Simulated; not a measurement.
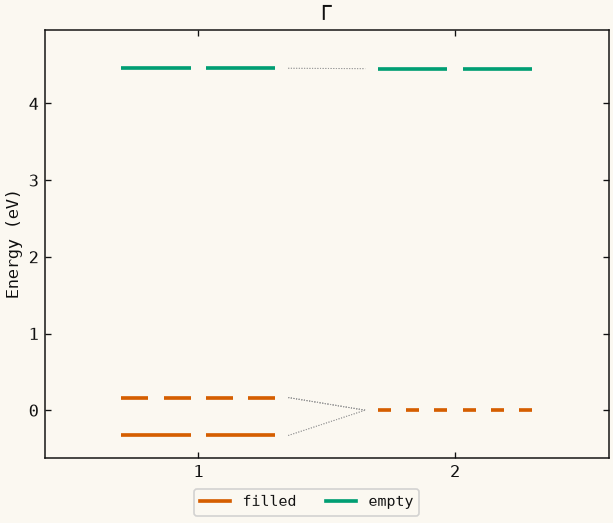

Levels at Γ, each bar one state with spin counted. Zero is the valence top without spin-orbit coupling, and the two sets are aligned on the mean of the six top valence states at Γ.

System: rocksalt KBr, space group Fm-3m (No. 225), 2 atoms in the primitive cell; cubic a = 6.585 Å. Run without spin-orbit coupling: PBE, all-electron LAPW, 7×7×7 k mesh, Fermi-Dirac smearing of 0.01 eV. Run with it: PBE, all-electron LAPW, 7×7×7 k mesh, Fermi-Dirac smearing of 0.01 eV. Neither carries moments.

**Which column includes spin-orbit coupling?**

Column 1: it splits levels that are degenerate in column 2.

**How does spin-orbit coupling split the valence top at Γ?**

The threefold valence top at Γ (six states with spin) splits into a fourfold level on top and a twofold one 0.50 eV below it, the split-off level.

**What happens to the direct gaps?**

The vertical gap goes from 4.45 to 4.29 eV at Γ. A third of the splitting is 0.17 eV, which accounts for the change at Γ: the fourfold level rises by about that much.

LDA, GGA and most meta-GGA functionals understate gaps.

Of two timed runs behind this (inputs of 2 atoms), the shorter took 11 s of wall time and the longer 48 s, on one thread of Arm Neoverse V1 (where recorded). Some hosts were shared, so the times are rough. The program was a development build.
